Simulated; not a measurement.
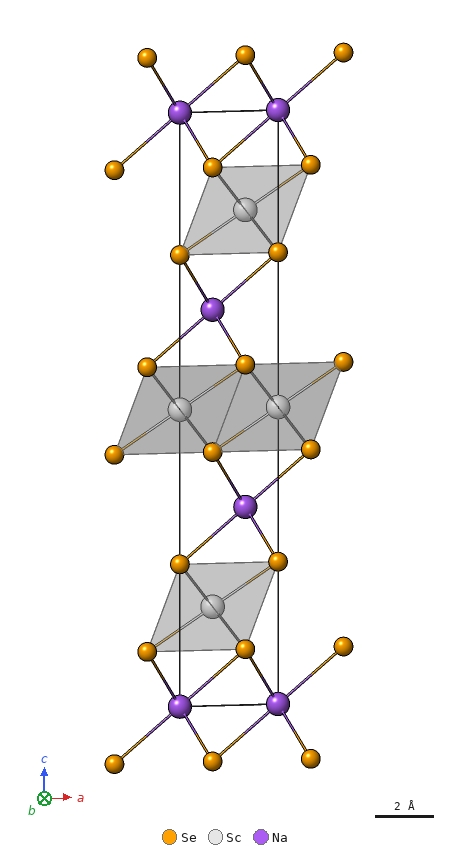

Shown here is a polyhedral view of the crystal, taken along the b axis. The box is the drawn cell (a repeat of the simulation cell); atoms on or close to its faces, edges and corners are drawn wherever they repeat. Some atoms of the next cells are drawn as well.

Lattice: a = 3.92 Å, b = 3.89 Å, c = 20.71 Å, α = 89.57°, β = 88.85°, γ = 119.13°.

The composition is NaScSe₂.

Question: What does the coordination shell of Na look like?

Answer: Each Na has six Se in a distorted octahedral arrangement at about 3.0 Å.

Question: Does the bonding give isolated units, chains, sheets or a framework?

Answer: With all bonds counted the structure is a three-dimensional framework. Leaving out the bonds to Na, what remains is ScSe2 layers parallel to (001).

Question: Name the symmetric structure of which this is a distorted version.

Answer: Strictly the space group is P-1 (No. 2, within 0.01 Å). It is a distorted form of a rhombohedral (trigonal R) structure, space group R-3m (No. 166) within 0.25 Å: α-NaFeO₂ type.

Question: What shapes are drawn, and how do they link up?

Answer: The polyhedra are ScSe6 octahedra; they share edges.

Starting structure: a structure as deposited in the Crystallography Open Database. The cell was then strained or its atoms displaced on purpose. The program was used for an electronic-structure calculation on it.

Run time: the run behind this (4 atoms in its input) needed 2.8 min of wall time on one thread of Intel Xeon Platinum 8488C (Sapphire Rapids), with a peak memory of 1.3 GiB. The command was `dft run input.yaml --threads 1 --pin off --max-ram 4096MiB --backend cpu --events-out ev --progress --plain --runs-dir out`. The host was shared, so the time is rough. The program was a development build.
